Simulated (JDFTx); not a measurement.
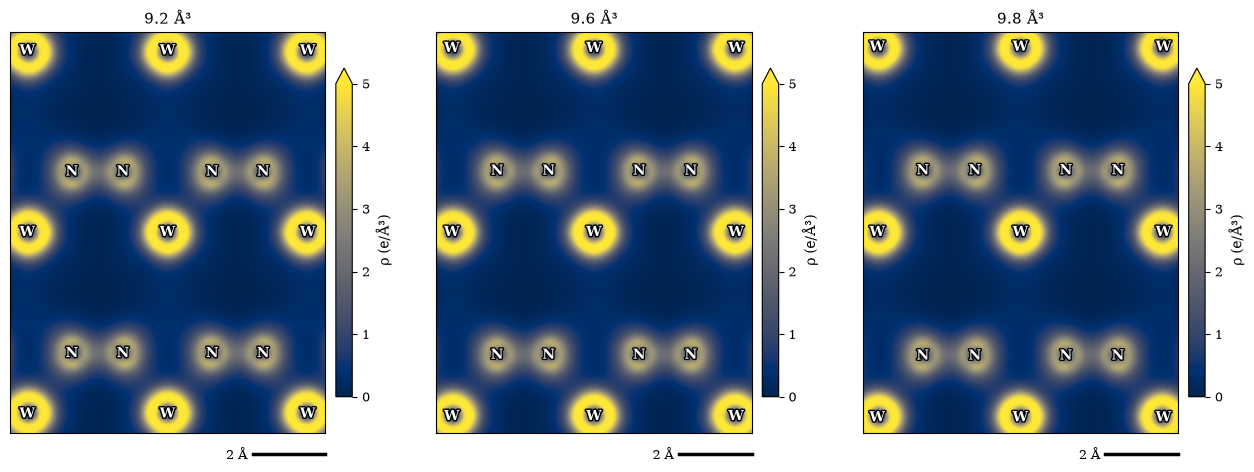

WN$_{2}$. The valence charge density (pseudo) of cells scaled evenly to different volumes (given per atom above each panel), on the (110) plane of each (indices in the axes of the cell below), at one length scale and on one colour scale.

A structure from a database of computed crystals, not necessarily the ambient phase.

Level of theory: JDFTx, Kohn-Sham DFT of a periodic cell, PBEsol, PseudoDojo-SR-PBEsol-0.4.1-standard.

The largest cell:

```
CELL_PARAMETERS angstrom
2.97361 0.00000 0.00000
-1.48681 2.57522 0.00000
0.00000 0.00000 3.97762
ATOMIC_POSITIONS crystal
W 0.66667 0.33333 0.50000
N 0.00000 0.00000 0.18175
N 0.00000 0.00000 0.81825
```

| volume (Å³/atom) | N–N contact in the plane (Å) | ρ at its midpoint (e/Å³) | pressure (GPa) | gap on the mesh (eV) | 
| --- | --- | --- | --- | --- |
| 9.20 | 1.399 | 2.229 | 10.8 | 1.67 | 
| 9.39 | 1.409 | ? | ? | ? | 
| 9.58 | 1.418 | 2.137 | −5.5 | 1.57 | 
| 9.77 | 1.427 | 2.094 | −12.4 | 1.50 | 
| 10.15 | 1.446 | 2.012 | −24.1 | 1.36 | 

Question: Estimate the missing row, and compare with the calculation.

Answer: Over the known rows ln ρ falls by 2.18 per Å of N–N distance (a least-squares line), which gives 2.180 e/Å³ at 1.409 Å; the calculation gives 2.182 e/Å³. For the pressure, a straight line in volume between the neighbouring rows gives 2.6 GPa; the calculation gives 2.2, lower because pressure rises ever faster on compression. For the gap on the mesh, a straight line in volume between the neighbouring rows gives 1.62 eV; the calculation gives 1.64.

Cost: 5 timed runs behind this (PBEsol equation of state; inputs of 3 atoms) took 46 to 68 s of wall time each (median 63 s), on one thread of Intel Xeon 6975P-C (Granite Rapids). Launch command: `jdftx -c 1 -i WN2.in -o WN2.out`. The hosts were shared, so the times are rough.
